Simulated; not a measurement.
**GdSi3Ir: density, localisation and related maps**

The calculation's input:

```
crystal:
  lattice:
    - [-2.11285347, 2.11285347, 4.92982354]
    - [2.11285347, -2.11285347, 4.92982354]
    - [2.11285347, 2.11285347, -4.92982354]
  atoms:
    - { symbol: Gd, position: [0.00066, 0.00066, 0.0], spin: 7.73 }
    - { symbol: Ir, position: [0.346152, 0.346152, 0.0] }
    - { symbol: Si, position: [0.584823, 0.584823, 0.0] }
    - { symbol: Si, position: [0.234945, 0.734945, 0.5] }
    - { symbol: Si, position: [0.734945, 0.234945, 0.5] }
basis:
  ecutwfc: 500
kpoints:
  mp_grid: { grid: [10, 10, 10] }
hamiltonian:
  xc: r2scan
scf:
  occupations: { method: gaussian, width: 0.05 }
  lower_state_search: "off"
output:
  forces: true
  stress: true
  eigenvalues: true
  populations: true
  hubbard: { sites: [{ species: Gd, l: f }] }
  write_density: true
  write_potential: true
  elf: true
  volumetric_format: npy
magnetization:
  spin_polarized: true
relax:
  adjacent_minimum: "off"
  f_tol: 0.005
  max_steps: 80
  cell: { stress_tol: 0.05 }
```

Command:

```sh
dft run input.yaml --threads 8 --pin off --max-ram 14336MiB --backend cpu --events-out ev --progress --plain --runs-dir out
```

Below, planes, directions and counts refer to the conventional cell (a = 4.19 Å, b = 4.19 Å, c = 9.80 Å, α = 90.00°, β = 90.00°, γ = 90.00°).

The fields are those of the run's last geometry, not of the input's.

Space group I4mm; a structure from a database of computed crystals, not necessarily the ambient phase; spin-polarised.

Theory: DFT r2SCAN, scalar-relativistic, plane waves, PAW.

In a PAW calculation such maps are meaningful between the atoms, not at the nuclei.

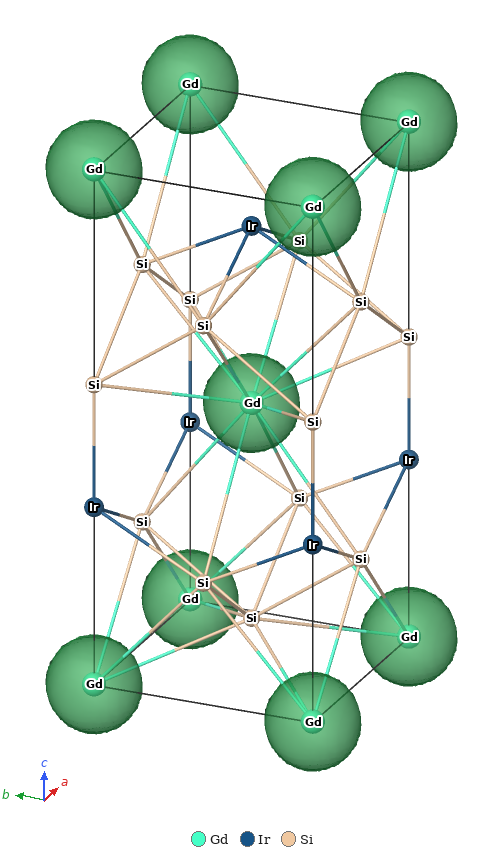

Figure 1. Isosurface of the magnetisation density (up minus down) at +0.3 e/Å³ (green), seen at an oblique angle. Sticks mark near contacts.

Question: Where is the spin, and how is it ordered?

Answer: The spin density sits on Gd: +7.0 μB (×2) in one cell of 10 atoms: parallel moments, as they must be, since the calculation's own cell holds one magnetic site. The cell of the calculation (5 atoms) carries 6.9 μB of net spin moment.

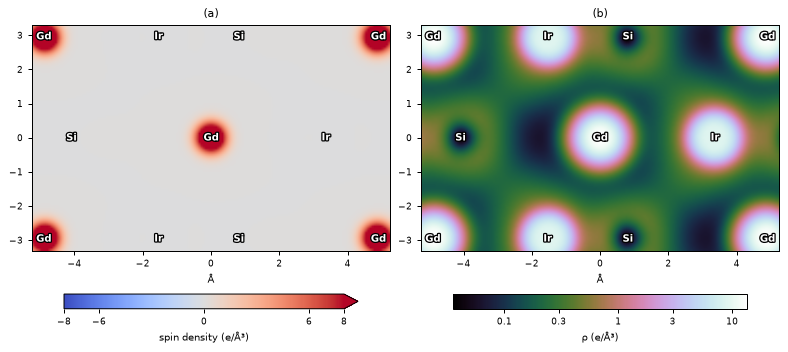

Figure 2. (a) spin density (up minus down); (b) valence pseudo-density on the (11̄0) plane of the conventional cell.

Question: What does the map show?

Answer: The plane passes through Gd, Ir and Si nuclei.
Si–Ir (2.33 Å): ρ is about 0.7 e/Å³ halfway.
Gd–Si (3.07 Å): the density is about 0.17 e/Å³ at the midpoint.
Between the atoms the lowest density in this plane is 0.06 e/Å³.

Question: Does the calculation give a band gap?

Answer: It has no gap at the Fermi level at this level of theory.

The r2SCAN cell relaxation behind this (5 atoms in its input) took 1.8 min of wall time on 8 threads of Arm Neoverse V2, with a peak memory of 1.3 GiB. The host was shared with other jobs. The program was a development build.
